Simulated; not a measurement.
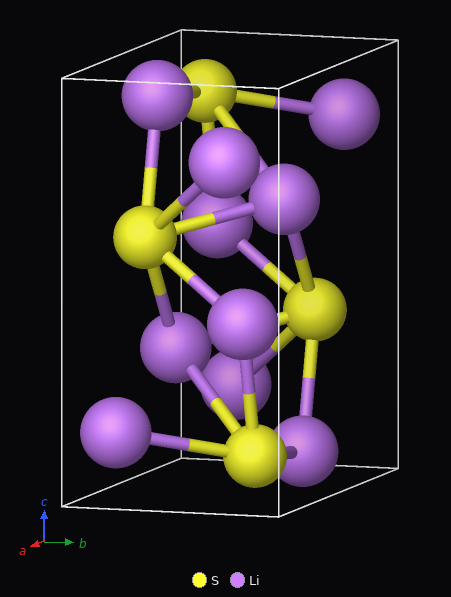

Structure drawing (ball-and-stick), viewed slightly off an axis. Thin lines show the conventional unit cell, with boundary atoms drawn in all their periodic places. Cell: a = 5.74 Å, b = 3.54 Å, c = 6.69 Å, α = 90.00°, β = 90.00°, γ = 90.00°.

Note that this is a structure as deposited in the Crystallography Open Database, and that it hasn't been relaxed. It was run through an electronic-structure code as a DFT input.

**State composition, symmetry and coordination.**

The formula is Li$_{2}$S. Space group: Pnma (No. 62). Lattice: primitive orthorhombic. One cell contains 8 Li, 4 S, 12 atoms in all. S is linked to nine Li at about 2.2 to 2.7 Å. The bonds build a three-dimensional framework.

Level of theory and settings: unnamed code, DFT, PAW plane waves, r2SCAN, wavefunction cutoff 500 eV, a 5×7×4 grid in reciprocal space, Fermi-Dirac smearing of 0.1 eV, no spin polarisation.

**How large a gap does the method give, if there is one?**

An insulator at this level, with a gap of 4.45 eV on the k-mesh.

**How are the electrons shared out in a Bader analysis?**

Li +0.86 e; S -1.72 e.

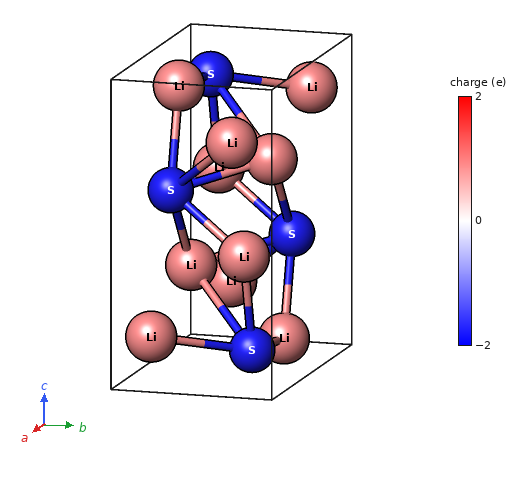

The atoms coloured by those charges. The run's cell of 12 atoms is drawn.

**Can this geometry be taken as optimised?**

No. The largest force is 0.41 eV/Å, on Li. The pressure is 16.8 GPa, so the cell would expand.

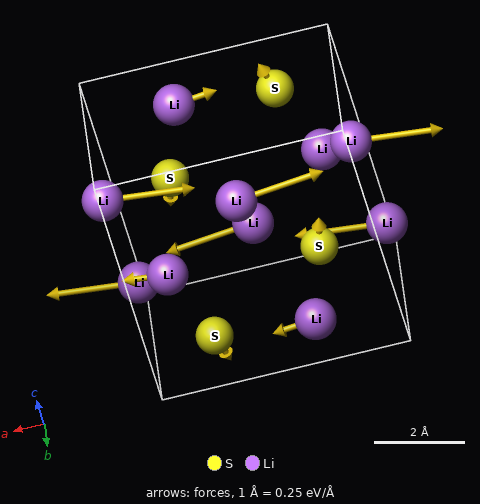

The forces as arrows. The run's cell of 12 atoms is drawn.

Time and hardware: the run behind this (12 atoms in its input) needed 2.4 min on one thread (processor not recorded). The program was a development build.
